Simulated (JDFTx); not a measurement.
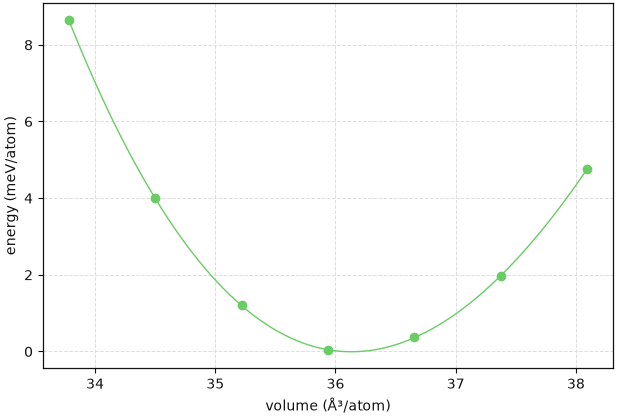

The picture above shows the energy against volume for KBr, space group Fm-3m (No. 225).

The given structure:
```xyz
2
Lattice="0.0000 3.3000 3.3000 3.3000 0.0000 3.3000 3.3000 3.3000 0.0000" Properties=species:S:1:pos:R:3 pbc="T T T"
Br    3.3000    3.3000    3.3000
K     0.0000    0.0000    0.0000
```

Method: plane-wave DFT, no spin polarisation; energies at scaled volumes of the given cell, shape and fractions fixed, counted from the fit's minimum, third-order Birch-Murnaghan fit (JDFTx 1.7.0 (patched build)). Level: r2SCAN.

- k mesh: 6×6×6
- occupations: Fermi–Dirac
- smearing width: 0.05 eV
- potentials: SG15 PBE 1.2
- wave cutoff: 1088 eV
- density cutoff: 8708 eV

The numbers behind the figure:

```csv
volume (Å³/atom),energy (meV/atom)
33.78,8.64
34.50,4.00
35.22,1.20
35.94,0.05
36.66,0.37
37.37,1.98
38.09,4.75
```

Caveats: metagga forces on grid.
